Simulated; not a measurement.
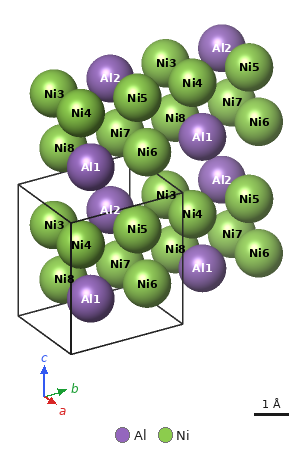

This is the input geometry for a relaxation of a crystal of AlNi3 (built on the database_194 type) (coarse preliminary run). Style: spheres-only. Shown: the cell of the calculation, repeated 1 × 2 × 2 with one cell outlined, slightly off an axis.

Case: structure listed in a database for this formula (P6_3/mmc, No. 194).

Method: DFT PBE, scalar-relativistic, plane waves, PAW.

Input
```yaml
crystal:
  lattice:
    - [5.0091156652, 0.0, 0.0]
    - [-2.5045578326, 4.3380214166, 0.0]
    - [0.0, 0.0, 4.04025638]
  atoms:
    - { symbol: Al, position: [0.66666667, 0.33333333, 0.25] }
    - { symbol: Al, position: [0.33333333, 0.66666667, 0.75] }
    - { symbol: Ni, position: [0.32852, 0.16426, 0.75], spin: 0.21 }
    - { symbol: Ni, position: [0.83574, 0.16426, 0.75], spin: 0.21 }
    - { symbol: Ni, position: [0.83574, 0.67148, 0.75], spin: 0.21 }
    - { symbol: Ni, position: [0.67148, 0.83574, 0.25], spin: 0.21 }
    - { symbol: Ni, position: [0.16426, 0.83574, 0.25], spin: 0.21 }
    - { symbol: Ni, position: [0.16426, 0.32852, 0.25], spin: 0.21 }
basis:
  ecutwfc: 420
kpoints:
  mp_grid: { grid: [6, 6, 4] }
hamiltonian:
  xc: pbe
scf:
  occupations: { method: gaussian, width: 0.1 }
  lower_state_search: "off"
output:
  forces: true
  stress: true
  eigenvalues: true
  populations: true
magnetization:
  spin_polarized: true
relax:
  adjacent_minimum: "off"
  f_tol: 0.04
  max_steps: 70
  cell: { stress_tol: 0.4 }
```

Launched with:
```bash
dft run input.yaml --threads 1 --pin off --max-ram 2560MiB --backend cpu --events-out ev --progress --plain --runs-dir out
```

### Where does the relaxation end?

After 2 accepted moves (3 points after the start) the energy has fallen by 8.3 meV per atom. The largest force component goes from 0.12 to 0.013 eV/Å. The pressure goes from 6.89 to 0.18 GPa. At 1 point the geometry stayed and the basis and grid were re-selected for the new cell (energy shift of 0.1 meV per atom at most each time). The largest moves relative to the cell, 0.004 Å, are those of Ni3, Ni4, Ni5, Ni6, Ni7 and Ni8. Ni4 goes along [−1 1 0]. Al stays in place. The drawn cell changes as follows: a = b 5.009 → 5.070 Å (+1.2 %), c 4.040 → 4.080 Å (+1.0 %); the volume changes by +3.4 %. Among the contacts that change: Ni3–Ni4 2.468 → 2.506 Å, Al1–Ni6 2.505 → 2.535 Å, Ni3–Ni7 2.472 → 2.501 Å, Al1–Ni3 2.497 → 2.520 Å. The space group stays P6_3/mmc (No. 194).

After the run, drawn alike:

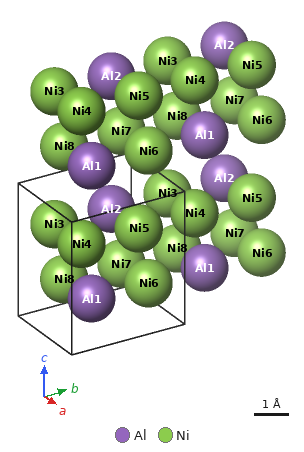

Limits of the set-up: the k-point mesh may be coarse for a cell with partly filled bands.

The PBE cell relaxation behind this (8 atoms in its input) took 2.6 min (wall time) on one thread (processor not recorded). The program was a development build.
